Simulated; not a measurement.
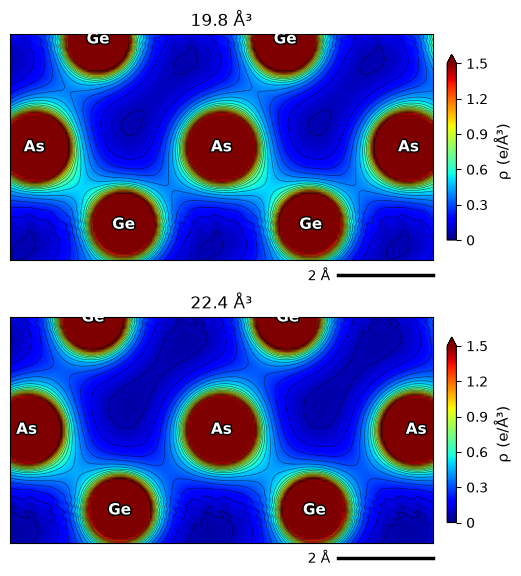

GeAs. The valence electron density of cells scaled evenly to different volumes (given per atom above each panel), on the (11̄0) plane of each (indices in the axes of the cell below), at one length scale and on one colour scale.

A structure from a database of computed crystals, not necessarily the ambient phase.

The calculation used an electronic-structure code, Kohn-Sham DFT of a periodic cell, RPBE, spin-orbit coupling, built-in PAW.

In a PAW calculation such maps are meaningful between the atoms, not at the nuclei.

The largest cell:

```
As Ge
1.0
    -1.90320    1.90320    3.08844
     1.90320   -1.90320    3.08844
     1.90320    1.90320   -3.08844
As Ge
1 1
Direct
  0.41595 0.41595 0.00000
  0.99805 0.99805 0.00000
```

| volume (Å³/atom) | Ge–As contact in the plane (Å) | ρ at its midpoint (e/Å³) | pressure (GPa) | 
| --- | --- | --- | --- |
| 19.84 | 2.480 | 0.513 | 6.6 | 
| 20.26 | 2.497 | ? | ? | 
| 22.37 | 2.581 | 0.441 | −2.0 | 

Question: What values belong in the row with question marks?

Answer: Over the known rows ln ρ falls by 1.50 per Å of Ge–As distance (the line through the two), which gives 0.500 e/Å³ at 2.497 Å; the calculation gives 0.499 e/Å³. For the pressure, a straight line in volume between the neighbouring rows gives 5.2 GPa; the calculation gives 4.7, lower because pressure rises ever faster on compression.

Timing: 3 timed runs behind this (RPBE single point with spin-orbit coupling; inputs of 2 atoms) took 53 s of wall time each, on one thread of Arm Neoverse V1. Launch command: `dft run input.yaml --threads 1 --pin off --max-ram 2560MiB --backend cpu --events-out ev --progress --plain --runs-dir out`. The hosts were shared with other jobs. The program was a development build.
